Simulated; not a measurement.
# C: single-point calculation (part 1 of 2)

System: C (slab, 16 atoms in the cell).
Method: DFT PBEsol, scalar-relativistic, plane waves, PAW, no spin polarisation.

The structure derives from an entry of the Crystallography Open Database. It belongs to a series of runs on one base structure; here: (0 0 1) slab cut from the bulk. Figures and captions count atoms from 1; the log counts them from 0 in places.

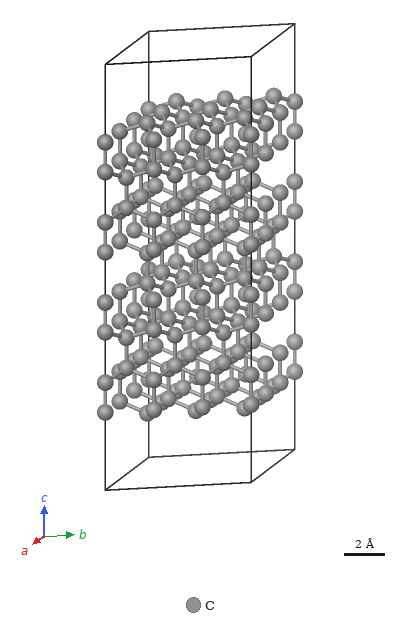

Fig. 1: The structure as given in the input (ball-and-stick view of the 3 × 3 repeat of the cell, with the vacuum cut short, seen slightly off an axis). An atom can appear more than once, as a periodic image.

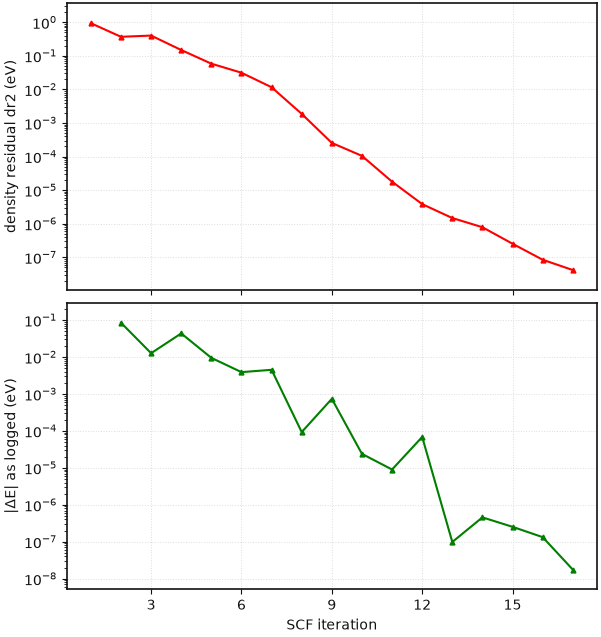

Fig. 2: Convergence of the self-consistent field: density residual dr2 and size of the energy change against the SCF iteration. The residual falls almost steadily, with no more than small rises.

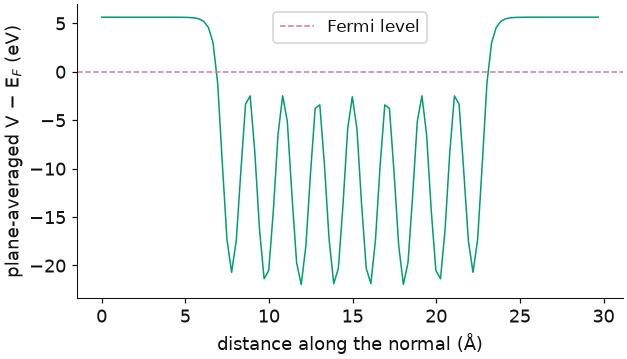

Fig. 3: Plane average of the electrostatic potential energy of an electron across the cell, from the Fermi level. The vacuum level lies 5.63 eV above the Fermi level.

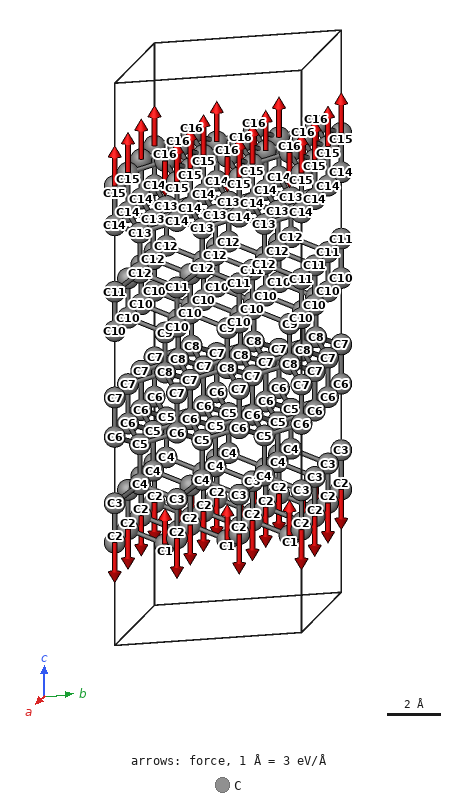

Fig. 4: Forces on the atoms as red arrows (ball-and-stick view of the 3 × 3 repeat of the cell, with the vacuum cut short, seen slightly off an axis; atoms are numbered from 1 in the order of the input); the smallest are left out. The largest act on C2, C15 (4.79 eV/Å); C1, C16 (4.24 eV/Å). The geometry is not a stationary point of this energy.

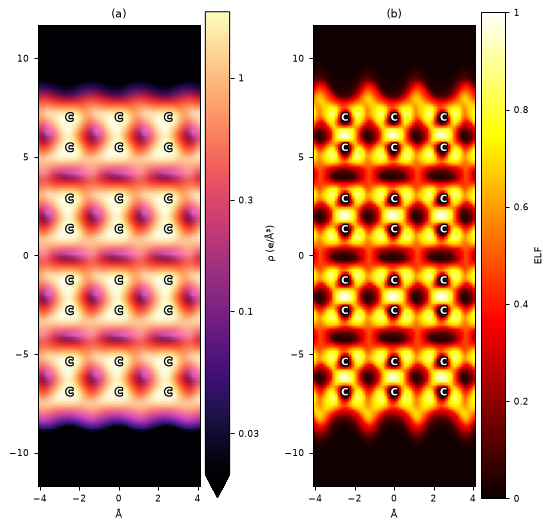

Fig. 5: (a) valence pseudo-density; (b) ELF on the (100) plane of the calculation cell, a cut from vacuum to vacuum. The section cuts through C sites. C–C (1.54 Å): ρ at the midpoint is about 1.6 e/Å³; the ELF peaks at about 0.90 between the atoms, which marks a shared electron pair. The density dies away to nearly zero in the vacuum. The plotted fields are those of the smooth pseudo-waves, so they aren't physical inside the PAW spheres.

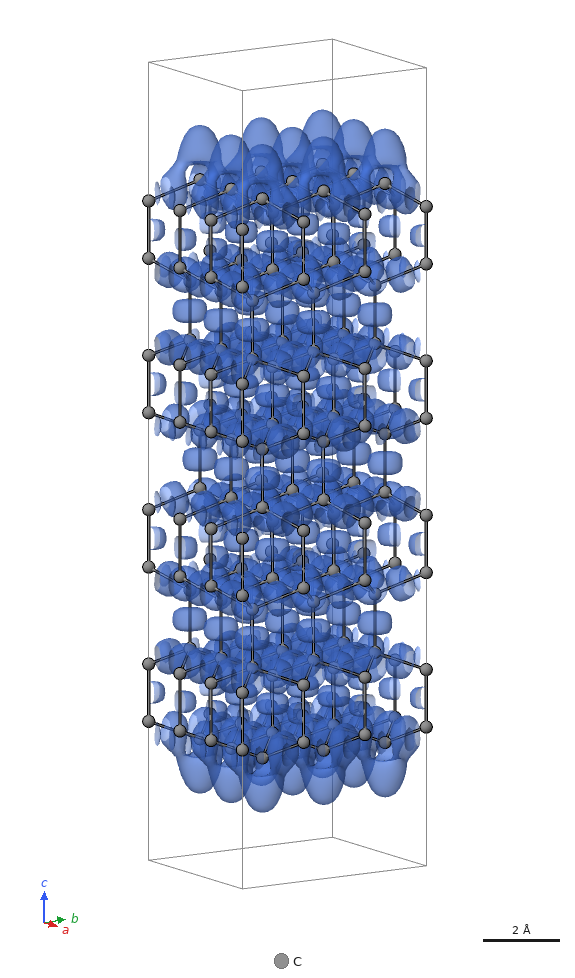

Fig. 6: Isosurface of the electron localisation function at 0.75 (blue), seen slightly off an axis. Only the valence region is drawn (cores and ρ < 0.01 e/Å³ removed). Sticks mark near contacts. Along the contacts the grid gives the following. C–C (1.54 Å): the ELF peaks at about 0.95 between the atoms, which marks a shared electron pair.

The input and output of the run follow.

Input file
```yaml
crystal:
  lattice:
    - [2.5053676374, 0.0, 0.0]
    - [-1.2526838187, 2.1697120198, 0.0]
    - [0.0, 0.0, 29.968364161]
  atoms:
    - { symbol: C, position: [0.3333333333, 0.6666666667, 0.2502639103] }
    - { symbol: C, position: [0.0, 0.0, 0.2675262902] }
    - { symbol: C, position: [0.0, 0.0, 0.3187953217] }
    - { symbol: C, position: [0.6666666667, 0.3333333333, 0.3360577017] }
    - { symbol: C, position: [0.6666666667, 0.3333333333, 0.3881567063] }
    - { symbol: C, position: [0.0, 0.0, 0.4054190862] }
    - { symbol: C, position: [0.0, 0.0, 0.4566881177] }
    - { symbol: C, position: [0.3333333333, 0.6666666667, 0.4739504977] }
    - { symbol: C, position: [0.3333333333, 0.6666666667, 0.5260495023] }
    - { symbol: C, position: [0.0, 0.0, 0.5433118823] }
    - { symbol: C, position: [0.0, 0.0, 0.5945809138] }
    - { symbol: C, position: [0.6666666667, 0.3333333333, 0.6118432937] }
    - { symbol: C, position: [0.6666666667, 0.3333333333, 0.6639422983] }
    - { symbol: C, position: [0.0, 0.0, 0.6812046783] }
    - { symbol: C, position: [0.0, 0.0, 0.7324737098] }
    - { symbol: C, position: [0.3333333333, 0.6666666667, 0.7497360897] }
basis:
  ecutwfc: 420
kpoints:
  mp_grid: { grid: [12, 12, 1] }
hamiltonian:
  xc: pbesol
scf:
  occupations: { method: gaussian, width: 0.05 }
output:
  forces: true
  stress: true
  eigenvalues: true
  write_density: true
  write_potential: true
  elf: true
  volumetric_format: npy
efield:
  axis: 3
  dipole_correction: true
  ramp_width: 0.04
```

Command:
```bash
dft run input.yaml --threads 2 --pin off --max-ram 5120MiB --backend cpu --events-out ev --progress --plain --runs-dir out
```

Output
```
Engine: dft, x86_64-unknown-linux-gnu
Pseudopotentials: kind: paw
Pseudopotential: C, paw, valence charge 4, recommended cutoff 420 eV (normal), C.paw
Functional definition: PBEsol
  exchange = pbesol_x
  correlation = pbesol_c
Crystal: 16 atoms, lattice volume = 162.906 Å³
Basis set: ecut = 420 eV, 3179 PW (Γ), exchange–correlation on 36×36×432 points (8 copies of the dense FFT grid, shifted against one another)
Bands: 48, of which v1, the nominal top of the filled ones, is band 32 counted from 1 (31 counted from 0)
Symmetry: 6 space group operations
k-points: 19 of 144 (time reversal used)
Non-local potential: C, projectors of the file, l = 0: 2, l = 1: 2, l = 2: 1
PAW form: soft (Blöchl's): semilocal exchange-correlation on the pseudo side does not see the compensation charge
PAW frozen core: C, regenerated for the run's functional, and the local potential with it (the file was generated under x = pbe(κ = 0.804, μ = 0.2195149727645171), c = pbe(β = 0.06672455060314922))
PAW one-centre angular grid: C, 110 points (default); XC on 64 Gauss nodes
Initial density: superposition of atomic densities (neutral atoms: chi_scale 0, normalization atom), corrected by the library's trained network
Initial wavefunctions: pseudopotential atomic-orbital guess
Functional: x = pbesol(κ = 0.804, μ = 0.12345679012345678), c = pbesol(β = 0.046)
```

Timing: the PBEsol single point behind this (16 atoms in its input) took 14 s of wall time on 2 threads of Intel Xeon Platinum 8259CL (Skylake/Cascade Lake), with a peak memory of 0.52 GiB. The host was shared, and the program was a development build.
